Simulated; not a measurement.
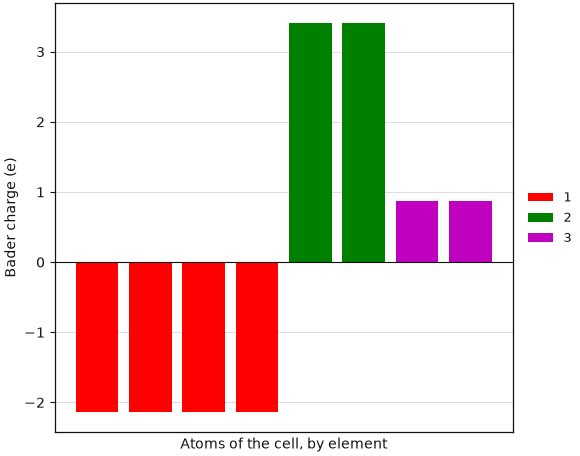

Bader charges of the atoms (positive: electrons lost).

Calculation on LiPN2, space group I-42d (No. 122), 8 atoms in the cell.

Method: DFT with PBEsol, PAW plane waves, no spin polarisation, 7×7×7 k mesh, 420 eV cutoff, Gaussian smearing of 0.016 eV.

Q: Which number is which element?

A: 1 is N; 2 is P; 3 is Li. The Bader charges are P +3.41 e, Li +0.88 e and N −2.14 e.

Time and hardware: the run behind this (8 atoms in its input) took 91 s of wall time on one thread (processor not recorded). The program was a development build.
